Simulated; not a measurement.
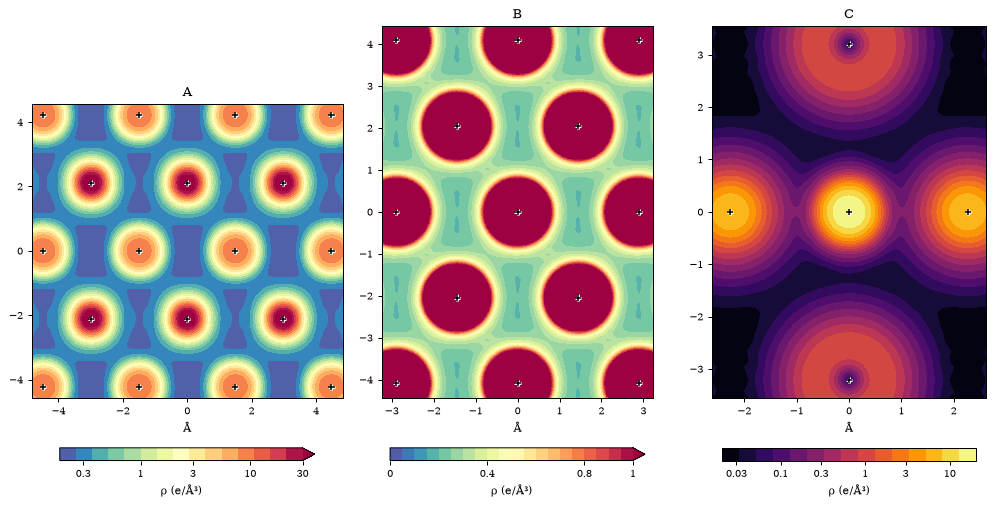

The valence pseudo-density of 3 systems, each on a plane through atoms (crosses mark nuclei in the plane).

Computed with DFT PBE, scalar-relativistic, plane waves, PAW.

System 1: Ni, the (11̄0) plane of the conventional cell. Space group Im-3m; a structure from a database of computed crystals, not necessarily the ambient phase; changed on purpose from its base cell (volume × 1.10); computed pressure about −14 GPa in this cell; spin-polarised.

System 2: Na3BrO, the (101̄) plane of the conventional cell. Space group Pm-3m; a cell that goes back to a database of computed crystals (as listed there, or changed since), not necessarily the ambient phase.

System 3: TiCo, the (110) plane of the conventional cell. Space group Pm-3m; a cell that goes back to a database of computed crystals (as listed there, or changed since), not necessarily the ambient phase; spin-polarised.

Question: Match each panel to its system.

Answer: Panel A is system 3, TiCo: the plane holds Ti and Co. Ti–Co (2.59 Å): ρ at the midpoint is about 0.29 e/Å³. Panel B is system 1, Ni: the plane holds Ni. Ni–Ni (2.50 Å): ρ is about 0.29 e/Å³ halfway. Panel C is system 2, Na3BrO: the plane holds Na, Br and O. Na–O (2.27 Å): ρ at the midpoint is about 0.22 e/Å³.

Timing: 3 timed runs behind this took 5.9 to 48 s of wall time each, on one thread of Arm Neoverse N1 or Arm Neoverse V2. Launch command: `dft run input.yaml --threads 1 --pin off --max-ram 2560MiB --backend cpu --events-out ev --progress --plain --runs-dir out`. The hosts were shared, so the times are rough. The program was a development build.
